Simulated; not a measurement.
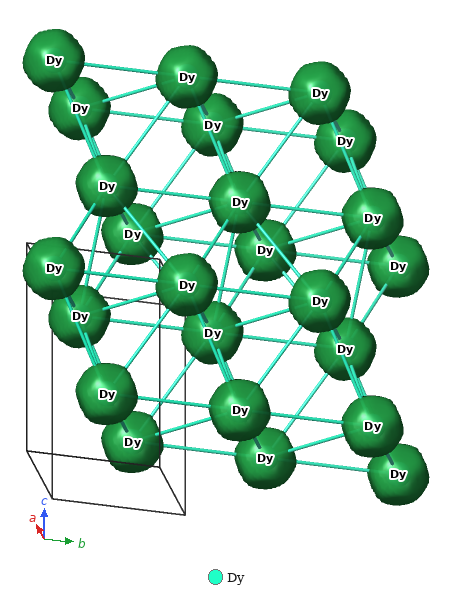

Figure. Dy. Isosurface of the spin density at +0.3 e/Å³ (green), seen at an oblique angle. Sticks mark near contacts.

Space group P6₃/mmc; computed pressure about 2 GPa in this cell; the SCF solution may not be the lowest one; no Hubbard U on the f states and no spin–orbit coupling; the program warned that a lower state may break the symmetry and an open shell was started evenly filled; spin-polarised.

These are results of Kohn-Sham DFT of a periodic cell, PBE, built-in PAW, not measurements.

In a PAW calculation such maps are meaningful between the atoms, not at the nuclei.

**Describe the spin distribution.**

The largest spin moments sit on Dy: +4.6 μB (×2) in one cell of 2 atoms: parallel main moments (a ferromagnetic arrangement) in this solution. The cell of the calculation (2 atoms) carries 9.4 μB of net spin moment.

A run of the PBE single point behind this (2 atoms in its input) took 2.2 min on 2 threads of Arm Neoverse V1, with a peak memory of 0.59 GiB. The host was shared, so the time is rough. The program was a development build.
